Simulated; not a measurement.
# NbAs2 (C2/m): reference runs

How does NbAs2 come out in PBEsol? The cell is run as given and disturbed.

Program: an electronic-structure code. These are calculated values, not measurements. Logs are shortened: lines on timing, memory, paths and dates and some standing lists are left out, and cuts for length are marked.

**1. Starting point**

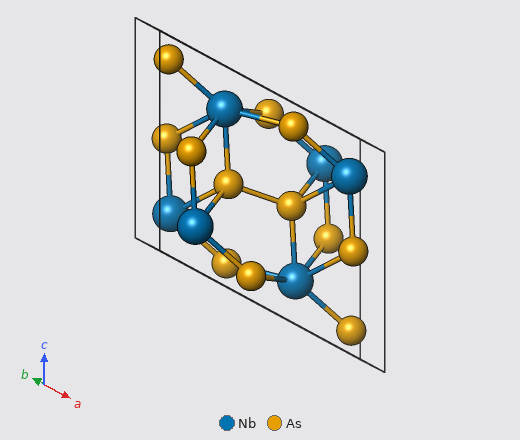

The structure, seen slightly off an axis (niobium blue, arsenic amber).

**2. Single point, PBEsol**

input.yaml reads:

```yaml
crystal:
  lattice:
    - [4.684, -1.698, 0.0]
    - [4.684, 1.698, 0.0]
    - [-3.8309299028, 0.0, 6.79325968]
  atoms:
    - { symbol: Nb, position: [0.8426, 0.8426, 0.8035] }
    - { symbol: Nb, position: [0.1574, 0.1574, 0.1965] }
    - { symbol: As, position: [0.14, 0.14, 0.528] }
    - { symbol: As, position: [0.86, 0.86, 0.472] }
    - { symbol: As, position: [0.5941, 0.5941, 0.8916] }
    - { symbol: As, position: [0.4059, 0.4059, 0.1084] }
hamiltonian:
  xc: pbesol
  pseudopotentials: { kind: paw }
kpoints:
  mp_grid: { grid: [9, 9, 4] }
scf:
  occupations: { method: fermi_dirac, width: 0.05 }
output:
  forces: true
  stress: true
  eigenvalues: true
  write_density: true
  write_potential: true
  elf: true
  volumetric_format: npy
```

Potentials or basis: built-in PAW.

Launch:

```sh
> dft run input.yaml --threads 2 --pin off --max-ram 5632MiB --backend cpu --events-out ev --progress --plain --runs-dir out
```

The program printed:

```text
Warning: RAYON_NUM_THREADS=2 ignored (pool sized by the plan → 2); use --threads N
Engine: dft, x86_64-unknown-linux-gnu
Pseudopotentials: kind: paw
Pseudopotential: Nb, paw, valence charge 13, recommended cutoff 420 eV (normal), Nb.paw
Pseudopotential: As, paw, valence charge 15, recommended cutoff 420 eV (normal), As.paw
Functional definition: PBEsol
  exchange = pbesol_x
  correlation = pbesol_c
Crystal: 6 atoms, lattice volume = 108.059 Å³
Basis set: ecut = 420 eV, 2131 PW (Γ), exchange–correlation on 72×72×108 points (8 copies of the dense FFT grid, shifted against one another)
Bands: 52, of which v1, the nominal top of the filled ones, is band 43 counted from 1 (42 counted from 0)
Symmetry: 4 space group operations
Space group: C2/m (ITA 12), of the structure as read, at distance tolerance 4.8e-5 Å
k-points: 95 of 324
Non-local potential: Nb, projectors of the file, l = 0: 3, l = 1: 2, l = 2: 2, l = 3: 1
Non-local potential: As, projectors of the file, l = 0: 2, l = 1: 2, l = 2: 3, l = 3: 1
PAW form: soft (Blöchl's): semilocal exchange-correlation on the pseudo side does not see the compensation charge
PAW frozen core: Nb, regenerated for the run's functional, and the local potential with it (the file was generated under x = pbe(κ = 0.804, μ = 0.2195149727645171), c = pbe(β = 0.06672455060314922))
PAW frozen core: As, regenerated for the run's functional, and the local potential with it (the file was generated under x = pbe(κ = 0.804, μ = 0.2195149727645171), c = pbe(β = 0.06672455060314922))
PAW one-centre angular grid: Nb, 590 points (default); XC on 64 Gauss nodes
PAW one-centre angular grid: As, 590 points (default); XC on 64 Gauss nodes
Initial density: superposition of atomic densities (neutral atoms: chi_scale 0, normalization atom), corrected by the library's trained network
Initial wavefunctions: pseudopotential atomic-orbital guess
Functional: x = pbesol(κ = 0.804, μ = 0.12345679012345678), c = pbesol(β = 0.046)
SCF iter   1: F=—  HF=-28246.537891 eV  |F-HF|=—  |Δ(HF+E_count)|=         —  Δρ=5.17e-3  dr2=1.51e-2  ethr=1.77e-3  ⟨swp⟩=6.2  Hψ=18191  notcnv=0  defer=4
preconditioner: auto → Kerker (q_TF=auto, 2.626 Å⁻¹)  [metal: Δε(μ)=0.090 eV  Ē_g=7.704 eV  σ=0.050 eV  W_gap=0.41  n_scr=30 (ndim 8)  ℏωp=19.6 eV  f_vac=0.000  D(μ)=0.56/eV (n_scr^D=2)]
SCF iter   2: F=—  HF=-28246.537116 eV  |F-HF|=—  |Δ(HF+E_count)|=   7.75e-4  Δρ=3.02e-3  dr2=5.65e-3  ethr=1.76e-5  ⟨swp⟩=1.5  Hψ=7424  notcnv=0  defer=68
SCF iter   3: F=—  HF=-28246.537650 eV  |F-HF|=—  |Δ(HF+E_count)|=   5.34e-4  Δρ=4.70e-4  dr2=3.17e-4  ethr=6.57e-6  ⟨swp⟩=2.0  Hψ=5698  notcnv=0  defer=68
SCF iter   4: F=—  HF=-28246.537596 eV  |F-HF|=—  |Δ(HF+E_count)|=   5.41e-5  Δρ=1.69e-4  dr2=6.88e-5  ethr=3.68e-7  ⟨swp⟩=2.0  Hψ=8621  notcnv=0  defer=68
SCF iter   5: F=—  HF=-28246.537687 eV  |F-HF|=—  |Δ(HF+E_count)|=   9.13e-5  Δρ=4.23e-5  dr2=6.21e-6  ethr=8.00e-8  ⟨swp⟩=2.0  Hψ=8637  notcnv=0  defer=68
SCF iter   6: F=—  HF=-28246.537685 eV  |F-HF|=—  |Δ(HF+E_count)|=   2.15e-6  Δρ=1.42e-5  dr2=4.17e-7  ethr=7.22e-9  ⟨swp⟩=2.0  Hψ=8641  notcnv=0  defer=68
SCF iter   7: F=-28246.537685 eV  HF=-28246.537685 eV  |F-HF|=1.33e-7  |Δ(HF+E_count)|=   1.72e-7  Δρ=5.12e-6  dr2=7.90e-8  ethr=1.16e-10  ⟨swp⟩=11.8  Hψ=33641  notcnv=0
SCF 1 converged in 7 iterations: F = -28246.537685 eV  dr2 = 7.90e-8
SCF converged after 7 iterations
Free energy (F): -28246.537685 eV
Harris-Foulkes:  -28246.537685 eV  (|F-HF|=1.33e-7)
Internal energy: -28246.532633 eV  (E = F + TS)
E sigma→0 (E₀):  -28246.535159 eV
Entropy (-TS):   -0.005052 eV (-0.842 meV/atom)
Fermi energy:    14.511099 eV
--- Per-component energies (eV) ---
  E_band       = -908.926795
  E_kinetic    = 1204.984475
  E_local      = -7369.839133  (includes V_loc(G=0)·N_el)
  E_nonlocal   = -2429.403061
  E_hartree    = 3863.562070
  E_xc         = -666.495938
  E_vxc        = -745.860800  (∫ρ·V_xc dr)
  E_paw        = -13209.252066  (= ΣΔE_a)
  E_vpaw       = 704.074626  (= ΣTr[D̂ρ^β])
  E_aug_tail   = 0.000045  (compensation charges beyond the density's cutoff)
  E_ewald      = -9644.332157
  E_core_change = 4.243133  (= ΣΔE_core)
  E_smearing   = -0.005052  (= −TS)
  E_closure    = 0.000000  (closes the sum)
  Σ components = -28246.537685   (vs F -28246.537685, Δ=0.00e0)
--- Forces (eV/Å), atoms counted from 1 ---
  atom   1  Nb     0.01335253    -0.00000000     0.10849118
  atom   2  Nb    -0.01335253     0.00000000    -0.10849118
  atom   3  As     0.18754369    -0.00000000     0.05249021
  atom   4  As    -0.18754369     0.00000000    -0.05249021
  atom   5  As    -0.02781075    -0.00000000     0.07801945
  atom   6  As     0.02781075     0.00000000    -0.07801945
  max |Σ_I F_I| component: 0.00e0 eV/Å
--- Stress (GPa, compression-positive) ---
       -1.952471      -0.000000      -0.106495
       -0.000000      -2.869390      -0.000000
       -0.106495      -0.000000      -2.286765
  P = ⅓ Tr σ = -2.3695 GPa (-23.695 kbar)
--- Band table (eV; the first three rows and the last of 95) ---
  k-point 0: bands = ["-40.3519", "-40.3234", "-21.1274", "-21.0668", "-21.0611", "-21.0452", "-21.0168", "-20.9852", "-20.9720", "-20.9717", "-20.9652", "-20.9411", "-20.8303", "-20.8184", "-20.8149", "-20.8135", "-20.7972", "-20.7887", "-20.7881", "-20.7870", "-20.7810", "-20.7666", "-16.6316", "-16.5140", "-16.4850", "-16.3959", "-16.3670", "-16.3068", "0.7096", "2.6444", "4.3477", "5.9689", "8.5447", "9.4255", "9.8930", "11.8539", "12.5726", "12.5755", "12.7297", "12.7497", "13.3998", "13.6433", "14.3137", "15.2870", "15.6874", "16.4397", "17.3200", "17.4689", "18.0750", "18.1280", "19.1372", "19.6221"]
  k-point 1: bands = ["-40.3517", "-40.3236", "-21.1274", "-21.0669", "-21.0611", "-21.0453", "-21.0168", "-20.9852", "-20.9720", "-20.9717", "-20.9652", "-20.9411", "-20.8302", "-20.8184", "-20.8149", "-20.8135", "-20.7973", "-20.7887", "-20.7881", "-20.7870", "-20.7809", "-20.7666", "-16.6223", "-16.5190", "-16.4835", "-16.3973", "-16.3656", "-16.3130", "0.8700", "2.2668", "4.5279", "5.9774", "8.7200", "9.7027", "9.8762", "11.8055", "11.9852", "12.4380", "12.7789", "12.9117", "13.6317", "13.6665", "13.8563", "15.3683", "15.9999", "16.1480", "17.2178", "17.2496", "18.0341", "18.2094", "19.1993", "19.4236"]
  k-point 2: bands = ["-40.3515", "-40.3238", "-21.1274", "-21.0669", "-21.0611", "-21.0454", "-21.0168", "-20.9852", "-20.9721", "-20.9718", "-20.9652", "-20.9410", "-20.8301", "-20.8184", "-20.8149", "-20.8135", "-20.7973", "-20.7887", "-20.7881", "-20.7869", "-20.7809", "-20.7667", "-16.6118", "-16.5250", "-16.4820", "-16.3985", "-16.3644", "-16.3193", "1.1344", "1.8319", "4.6564", "5.9819", "9.0666", "9.5838", "10.2782", "11.0715", "12.4443", "12.4472", "12.5030", "12.7700", "13.1953", "13.8975", "14.2886", "14.5697", "16.5764", "16.6544", "16.6615", "17.1609", "17.6908", "18.1999", "19.1988", "19.2797"]
  k-point 94: bands = ["-40.3498", "-40.3219", "-21.1349", "-21.1006", "-21.0368", "-21.0255", "-21.0059", "-20.9990", "-20.9764", "-20.9686", "-20.9545", "-20.9487", "-20.8278", "-20.8186", "-20.8172", "-20.8119", "-20.7975", "-20.7906", "-20.7896", "-20.7883", "-20.7768", "-20.7660", "-16.6233", "-16.5344", "-16.4765", "-16.4262", "-16.3914", "-16.3050", "2.4144", "2.5506", "3.6381", "3.8672", "9.0370", "9.1591", "11.7107", "12.0402", "12.4628", "12.5333", "12.8793", "13.3593", "13.5745", "13.9397", "14.3477", "14.3865", "15.9136", "16.2893", "16.5963", "17.2920", "17.5891", "17.5975", "18.0586", "18.6113"]
```

v_z.tsv:

```text
# z_ang	v_es[eV]	v_tot[eV]
# format = dft-planar-average/11
# xc	pbesol
# density_cutoff_ev	1680
# datasets	Nb=:simpson_from_first_knot:soft:shift=-741135	As=:simpson_from_first_knot:soft:shift=-1129921
# lattice	4.684000000	-1.698000000	0.000000000
# lattice	4.684000000	1.698000000	0.000000000
# lattice	-3.830929903	0.000000000	6.793259680
# sites	6
# site	41	4.815324623	0.000000000	5.458384153
# site	41	0.721745474	0.000000000	1.334875527
# site	33	-0.711210989	0.000000000	3.586841111
# site	33	6.248281086	0.000000000	3.206418569
# site	33	2.149871699	0.000000000	6.056870331
# site	33	3.387198399	0.000000000	0.736389349
0.000000	1.052185e1	-6.559168e-1
0.144426	1.061550e1	-5.977142e-1
0.288852	1.074850e1	-5.855907e-1
0.433278	1.062205e1	-9.378178e-1
0.577704	1.005471e1	-1.822112e0
0.722130	8.977037e0	-3.259244e0
[... 46 lines left out ...]
7.510148	1.074850e1	-5.855907e-1
7.654574	1.061550e1	-5.977142e-1
```

It took 13 s on 2 threads of AMD EPYC 7R13 (Zen 3), shared host; peak memory 0.73 GiB.

Results:

| Property | Result |
| --- | --- |
| Free energy | -28246.5377 eV |
| Pressure | -2.4 GPa |
| Largest force | 0.195 eV/Å |
| Band gap on the k mesh | none (metal or under the smearing width) |

Forces on the atoms (eV/Å):
```
Nb   0.013  0.000  0.108
Nb  -0.013  0.000 -0.108
As   0.188  0.000  0.052
As  -0.188  0.000 -0.052
As  -0.028  0.000  0.078
As   0.028  0.000 -0.078
```

Stress tensor (GPa, compression positive):
```
-1.95  0.00 -0.11
 0.00 -2.87  0.00
-0.11  0.00 -2.29
```

Axes a, b and c in the maps are those of the conventional cell.

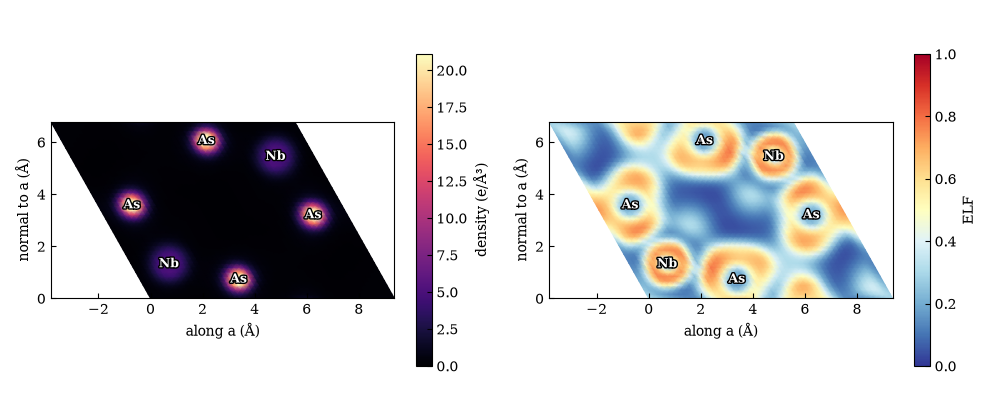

Density (left) and ELF (right) in the ac plane at y = 0.000 (fractional), which holds Nb and As. Only atoms in the plane are labelled; the density scale stops at 21.10 e/Å³. Both are smooth PAW fields of the valence electrons: close to the nuclei they are not physical.

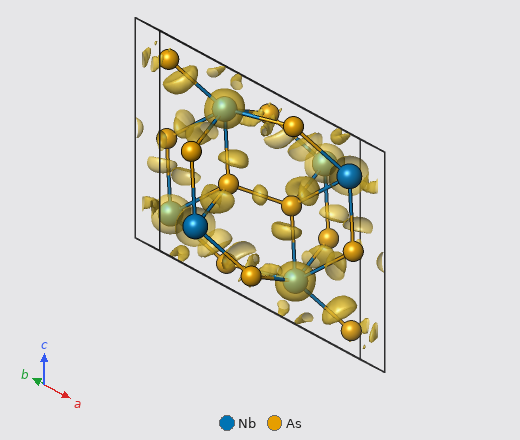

Surface of ELF = 0.67, just under the lower of the main maxima, in one cell; it is cut at the cell's faces.

Maxima of ELF: 0.79 on the As–Nb line, 1.1 Å from As; 0.73 on the As–As line, 1.2 Å from As; 0.69 beside As, off the lines to its neighbours, 1.1 Å from As.

**3. Single point, PBEsol (atoms moved at random, drawn with an rms of 0.05 Å)**

input.yaml reads:

```yaml
crystal:
  lattice:
    - [4.684, -1.698, 0.0]
    - [4.684, 1.698, 0.0]
    - [-3.8309299028, 0.0, 6.79325968]
  atoms:
    - { symbol: Nb, position: [0.845213, 0.838686, 0.801404] }
    - { symbol: Nb, position: [0.142168, 0.16487, 0.193037] }
    - { symbol: As, position: [0.138401, 0.137662, 0.531457] }
    - { symbol: As, position: [0.867067, 0.862403, 0.477107] }
    - { symbol: As, position: [0.59029, 0.603203, 0.896925] }
    - { symbol: As, position: [0.413347, 0.401434, 0.104416] }
hamiltonian:
  xc: pbesol
  pseudopotentials: { kind: paw }
kpoints:
  mp_grid: { grid: [9, 9, 4] }
scf:
  occupations: { method: fermi_dirac, width: 0.05 }
output:
  forces: true
  stress: true
  eigenvalues: true
```

Potentials or basis: built-in PAW.

Launch:

```sh
> dft run input.yaml --threads 2 --pin off --max-ram 5632MiB --backend cpu --events-out ev --progress --plain --runs-dir out
```

The program printed:

```text
Warning: RAYON_NUM_THREADS=2 ignored (pool sized by the plan → 2); use --threads N
[... 7 set-up lines as earlier in the session ...]
Crystal: 6 atoms, lattice volume = 108.059 Å³
Basis set: ecut = 420 eV, 2131 PW (Γ), exchange–correlation on 72×72×108 points (8 copies of the dense FFT grid, shifted against one another)
Bands: 52, of which v1, the nominal top of the filled ones, is band 43 counted from 1 (42 counted from 0)
Symmetry: 1 space group operations
Space group: P1 (ITA 1), of the structure as read, at distance tolerance 4.8e-5 Å
k-points: 163 of 324 (time reversal used)
[... 10 set-up lines as earlier in the session ...]
SCF iter   1: F=—  HF=-28246.456618 eV  |F-HF|=—  |Δ(HF+E_count)|=         —  Δρ=5.25e-3  dr2=1.78e-2  ethr=1.77e-3  ⟨swp⟩=6.2  Hψ=31279  notcnv=0  defer=8
preconditioner: auto → Kerker (q_TF=auto, 2.626 Å⁻¹)  [metal: Δε(μ)=0.101 eV  Ē_g=7.720 eV  σ=0.050 eV  W_gap=0.44  n_scr=30 (ndim 8)  ℏωp=19.6 eV  f_vac=0.000  D(μ)=0.45/eV (n_scr^D=0)]
SCF iter   2: F=—  HF=-28246.455241 eV  |F-HF|=—  |Δ(HF+E_count)|=   1.38e-3  Δρ=3.08e-3  dr2=6.64e-3  ethr=2.07e-5  ⟨swp⟩=1.0  Hψ=9877  notcnv=0  defer=122
SCF iter   3: F=—  HF=-28246.455567 eV  |F-HF|=—  |Δ(HF+E_count)|=   3.26e-4  Δρ=4.51e-4  dr2=2.96e-4  ethr=7.72e-6  ⟨swp⟩=2.0  Hψ=9805  notcnv=0  defer=122
SCF iter   4: F=—  HF=-28246.455510 eV  |F-HF|=—  |Δ(HF+E_count)|=   5.73e-5  Δρ=1.71e-4  dr2=6.23e-5  ethr=3.44e-7  ⟨swp⟩=2.0  Hψ=14802  notcnv=0  defer=122
SCF iter   5: F=—  HF=-28246.455599 eV  |F-HF|=—  |Δ(HF+E_count)|=   8.94e-5  Δρ=4.35e-5  dr2=6.12e-6  ethr=7.24e-8  ⟨swp⟩=2.0  Hψ=14816  notcnv=0  defer=122
SCF iter   6: F=—  HF=-28246.455597 eV  |F-HF|=—  |Δ(HF+E_count)|=   2.29e-6  Δρ=1.44e-5  dr2=4.83e-7  ethr=7.12e-9  ⟨swp⟩=2.0  Hψ=14817  notcnv=0  defer=122
SCF iter   7: F=-28246.455597 eV  HF=-28246.455597 eV  |F-HF|=1.40e-7  |Δ(HF+E_count)|=   1.65e-7  Δρ=5.03e-6  dr2=8.29e-8  ethr=1.16e-10  ⟨swp⟩=8.1  Hψ=35058  notcnv=0
SCF 1 converged in 7 iterations: F = -28246.455597 eV  dr2 = 8.29e-8
SCF converged after 7 iterations
Free energy (F): -28246.455597 eV
Harris-Foulkes:  -28246.455597 eV  (|F-HF|=1.40e-7)
Internal energy: -28246.451310 eV  (E = F + TS)
E sigma→0 (E₀):  -28246.453453 eV
Entropy (-TS):   -0.004287 eV (-0.714 meV/atom)
Fermi energy:    14.508322 eV
--- Per-component energies (eV) ---
  E_band       = -909.486836
  E_kinetic    = 1205.539019
  E_local      = -7395.344414  (includes V_loc(G=0)·N_el)
  E_nonlocal   = -2429.349212
  E_hartree    = 3875.881164
  E_xc         = -666.684136
  E_vxc        = -746.107234  (∫ρ·V_xc dr)
  E_paw        = -13209.298899  (= ΣΔE_a)
  E_vpaw       = 704.018678  (= ΣTr[D̂ρ^β])
  E_aug_tail   = 0.000046  (compensation charges beyond the density's cutoff)
  E_ewald      = -9631.438011
  E_core_change = 4.243133  (= ΣΔE_core)
  E_smearing   = -0.004287  (= −TS)
  E_closure    = -0.000000  (closes the sum)
  Σ components = -28246.455597   (vs F -28246.455597, Δ=0.00e0)
--- Forces (eV/Å), atoms counted from 1 ---
  atom   1  Nb     0.02169875     0.20129016     0.27987684
  atom   2  Nb     0.56035414    -0.54660050     0.74823795
  atom   3  As     0.68147237    -0.01081135    -0.23665509
  atom   4  As    -0.77140438     0.13077039    -0.61954719
  atom   5  As     0.03303099    -0.05774778    -0.25509026
  atom   6  As    -0.52519167     0.28310011     0.08319729
  max |Σ_I F_I| component: 3.98e-5 eV/Å
--- Stress (GPa, compression-positive) ---
       -1.026616      -0.385500      -0.234006
       -0.385500      -2.479000       0.019965
       -0.234006       0.019965      -1.630997
  P = ⅓ Tr σ = -1.7122 GPa (-17.122 kbar)
--- Band table (eV; the first three rows and the last of 163) ---
  k-point 0: bands = ["-40.3736", "-40.3217", "-21.1409", "-21.0828", "-21.0401", "-21.0308", "-21.0091", "-20.9880", "-20.9721", "-20.9596", "-20.9417", "-20.9202", "-20.8387", "-20.8296", "-20.8156", "-20.8134", "-20.8098", "-20.7996", "-20.7988", "-20.7937", "-20.7847", "-20.7726", "-16.6530", "-16.5282", "-16.4898", "-16.4164", "-16.3670", "-16.3098", "0.6853", "2.5581", "4.4033", "6.0128", "8.4881", "9.3547", "9.8011", "11.9021", "12.4914", "12.5620", "12.7258", "12.7391", "13.3375", "13.7729", "14.3431", "15.1986", "15.6623", "16.3393", "17.3875", "17.5119", "18.0718", "18.1603", "19.1098", "19.6225"]
  k-point 1: bands = ["-40.3735", "-40.3218", "-21.1409", "-21.0828", "-21.0402", "-21.0308", "-21.0091", "-20.9880", "-20.9721", "-20.9596", "-20.9417", "-20.9202", "-20.8387", "-20.8296", "-20.8156", "-20.8134", "-20.8098", "-20.7996", "-20.7988", "-20.7937", "-20.7847", "-20.7726", "-16.6445", "-16.5319", "-16.4888", "-16.4172", "-16.3663", "-16.3160", "0.8462", "2.1944", "4.5738", "6.0208", "8.6443", "9.6296", "9.7985", "11.7592", "12.0314", "12.3997", "12.7630", "12.8476", "13.6045", "13.7724", "13.9200", "15.3831", "15.9159", "16.0855", "17.2345", "17.3515", "17.9473", "18.1932", "19.2118", "19.5571"]
  k-point 2: bands = ["-40.3734", "-40.3219", "-21.1408", "-21.0828", "-21.0402", "-21.0308", "-21.0091", "-20.9880", "-20.9721", "-20.9596", "-20.9417", "-20.9202", "-20.8386", "-20.8296", "-20.8155", "-20.8134", "-20.8099", "-20.7996", "-20.7987", "-20.7937", "-20.7847", "-20.7727", "-16.6352", "-16.5364", "-16.4877", "-16.4180", "-16.3655", "-16.3222", "1.1172", "1.7610", "4.6986", "6.0248", "8.9836", "9.4519", "10.2896", "11.0004", "12.4115", "12.4168", "12.5327", "12.7195", "13.2146", "13.9549", "14.3910", "14.5753", "16.4538", "16.6504", "16.6909", "17.2751", "17.5318", "18.1629", "19.2781", "19.3385"]
  k-point 162: bands = ["-40.3596", "-40.3084", "-21.1406", "-21.0961", "-21.0376", "-21.0209", "-20.9987", "-20.9911", "-20.9763", "-20.9543", "-20.9440", "-20.9193", "-20.8390", "-20.8269", "-20.8187", "-20.8147", "-20.8037", "-20.8017", "-20.7972", "-20.7957", "-20.7834", "-20.7703", "-16.6385", "-16.5944", "-16.5668", "-16.5151", "-16.4596", "-16.2886", "2.7627", "3.5173", "4.4388", "4.9208", "8.7963", "9.2074", "9.7136", "10.6616", "10.9298", "11.5156", "12.1775", "12.4877", "12.9829", "13.1297", "13.5804", "15.0798", "16.0743", "16.2468", "16.6922", "17.1730", "17.8783", "18.1499", "18.6757", "19.0974"]
```

Run time: 27 s. Hardware: 2 threads of AMD EPYC 7R13 (Zen 3), shared host; peak memory 0.86 GiB.

What came out:

```yaml
Free_energy: -28246.4556 eV
Pressure: -1.7 GPa
Largest_force: 1.083 eV/Å
Band_gap_on_the_k_mesh: none (metal or under the smearing width)
```

Forces in eV/Å, atoms in the order of the input:
```
Nb   0.022  0.201  0.280
Nb   0.560 -0.547  0.748
As   0.681 -0.011 -0.237
As  -0.771  0.131 -0.620
As   0.033 -0.058 -0.255
As  -0.525  0.283  0.083
```

Levels at points of the mesh, in eV from the Fermi level:
```tsv
k point	band 40	band 41	band 42	band 43	band 44	band 45	band 46	band 47
(0.00, 0.00, 0.00)	-1.77	-1.17	-0.74	-0.17	0.69	1.15	1.83	2.88
(0.00, 0.00, -0.50)	-1.79	-1.29	-0.55	-0.12	0.07	1.95	2.14	2.18
```
